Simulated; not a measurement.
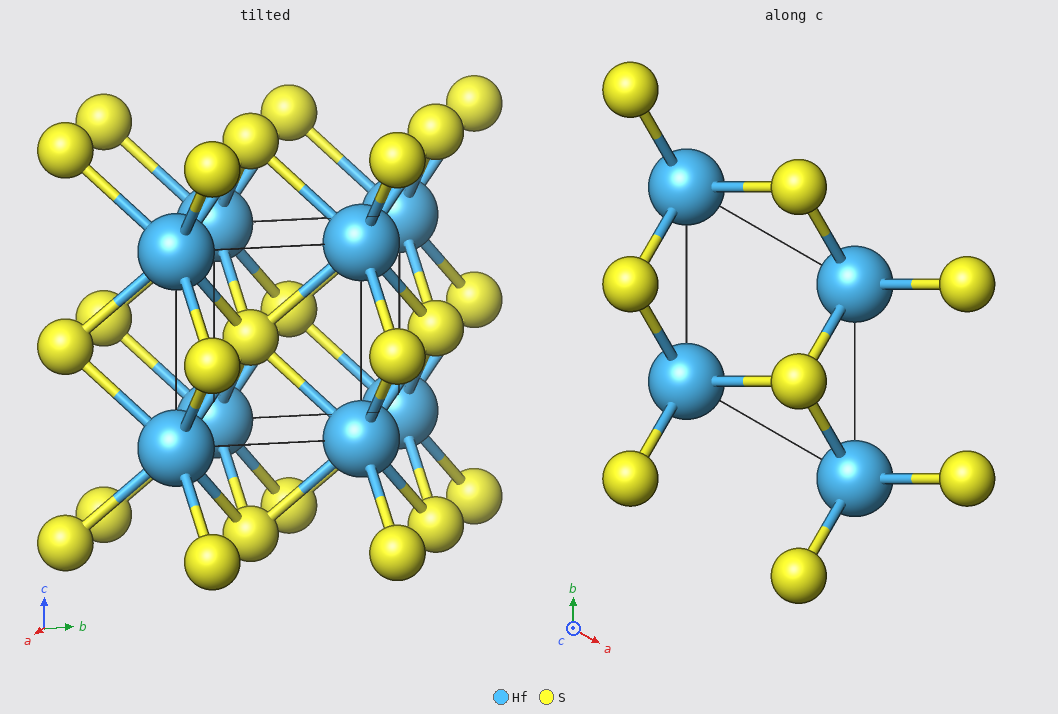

An orthographic ball-and-stick view of the structure, slightly off an axis and along the c axis. The edges of the conventional unit cell are marked. Some neighbours outside the box are added. Cell: a = 3.40 Å, b = 3.40 Å, c = 3.45 Å, α = 90.00°, β = 90.00°, γ = 120.00°.

Starting structure: a structure listed in the Materials Project. Earlier steps of the study may have refined or changed the cell and positions. The program was used for an electronic-structure calculation on it.

### In words:

The material is HfS. The lattice is primitive hexagonal and the space group P-6m2 (No. 187). Among the common structure types it is tungsten carbide (WC) type. Atoms per cell: 2 (1 Hf, 1 S). Around each Hf lie six S in a trigonal prismatic arrangement at about 2.6 Å. The S atoms are each bonded to six Hf in a trigonal prismatic arrangement at about 2.6 Å. Not all metal-metal contacts are counted. The bonds build a three-dimensional framework.

Method used: unnamed code, DFT PBE, scalar-relativistic, plane waves, PAW. It ran with 420 eV cutoff, 12×12×12 k-mesh, Gaussian smearing of 0.1 eV, no spin polarisation.

### What is the electronic character?

A metal: bands cross the Fermi level.

### Predict the Bader charges.

Hf +1.37 e; S -1.37 e.

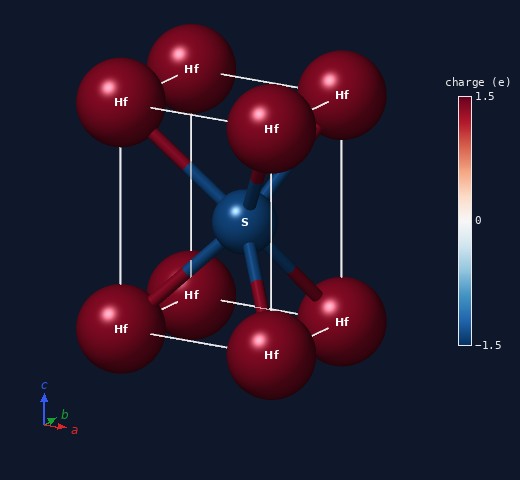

The atoms coloured by those charges. The run's cell of 2 atoms is drawn.

### Has the structure come to rest?

Yes. All forces vanish to within 0.01 eV/Å. The pressure is 0.0 GPa, close to zero.

A run of the PBE single point behind this (2 atoms in its input) needed 21 s on one thread of Intel Xeon 6975P-C (Granite Rapids), with a peak memory of 0.47 GiB. Launch command: `dft run input.yaml --threads 1 --pin off --max-ram 2560MiB --backend cpu --events-out ev --progress --plain --runs-dir out`. The host was shared with other jobs. The program was a development build.
